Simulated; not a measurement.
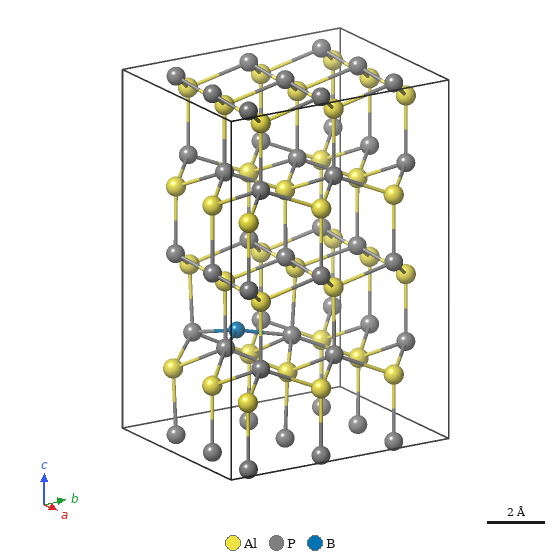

Drawn in the ball-and-stick manner and seen slightly off an axis. The parallelepiped is the supercell. The host is AlP, in a cell of 72 sites, and the cell carries a charge of +1.

Identify the point defect.

Answer. An interstitial boron atom. It is bonded to three P in a trigonal planar arrangement at about 2.1 Å.

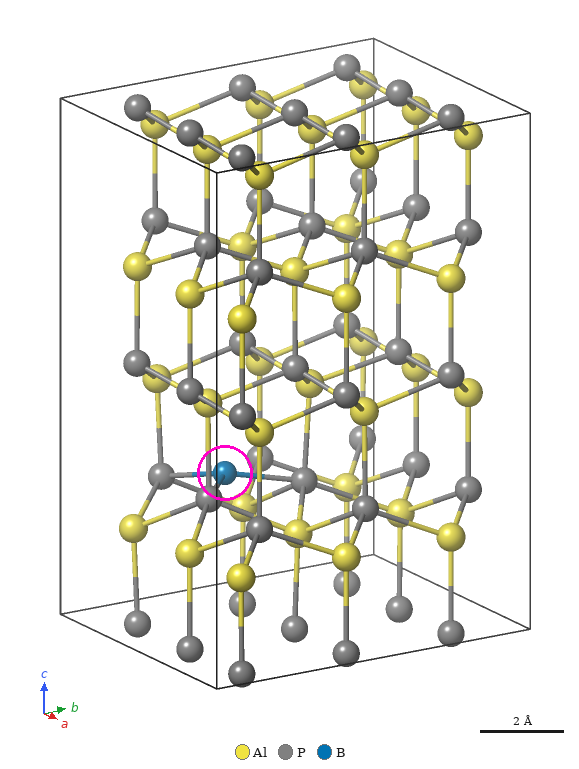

The same cell with a ring at the defect's site.

The atoms were relaxed in the host's cell with the program, DFT PBE, scalar-relativistic, plane waves, PAW.

Run time: a run of the PBE relaxation behind this (73 atoms in its input) took 1.7 min on 4 threads of Arm Neoverse N1, with a peak memory of 1.4 GiB. The machine was shared with other jobs. The program was a development build.
